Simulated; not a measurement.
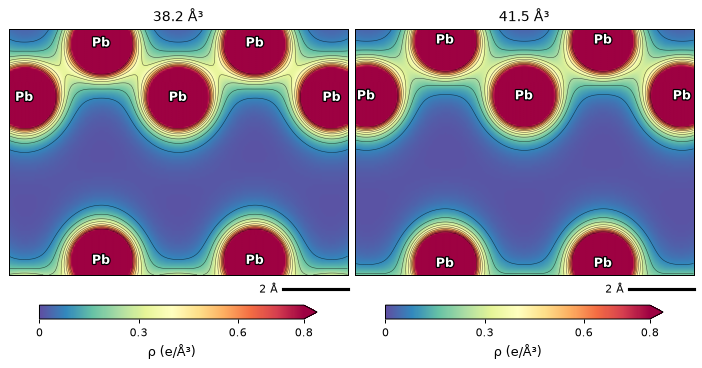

Pb. The valence charge density (pseudo) of cells scaled evenly to different volumes (given per atom above each panel), on the (11̄0) plane of each (indices in the axes of the cell below), at one length scale and on one colour scale.

A structure from a database of computed crystals, not necessarily the ambient phase.

The calculation used Kohn-Sham DFT of a periodic cell, PBE0, built-in PAW.

In a PAW calculation such maps are meaningful between the atoms, not at the nuclei.

The largest cell:

```
Pb
1.0
     0.00000    3.46178    3.46178
     3.46178    0.00000    3.46178
     3.46178    3.46178    0.00000
Pb
2
Direct
  0.25000 0.25000 0.25000
  0.00000 0.00000 0.00000
```

| volume (Å³/atom) | Pb–Pb contact in the plane (Å) | ρ at its midpoint (e/Å³) | pressure (GPa) | 
| --- | --- | --- | --- |
| 38.23 | 2.917 | 0.334 | 3.7 | 
| 39.05 | 2.938 | ? | ? | 
| 41.49 | 2.998 | 0.297 | 0.5 | 

What values belong in the row with question marks?

Over the known rows ln ρ falls by 1.45 per Å of Pb–Pb distance (the line through the two), which gives 0.324 e/Å³ at 2.938 Å; the calculation gives 0.324 e/Å³. For the pressure, a straight line in volume between the neighbouring rows gives 2.9 GPa; the calculation gives 2.8.

Time and hardware: 3 timed runs behind this (PBE0 single point; inputs of 2 atoms) took 58 s to 2.1 min of wall time each, on 2 threads of Intel Xeon at 2.5 GHz (Skylake/Cascade Lake). Launch command: `dft run input.yaml --threads 2 --pin off --max-ram 5632MiB --backend cpu --events-out ev --progress --plain --runs-dir out`. The hosts were shared, and the program was a development build.
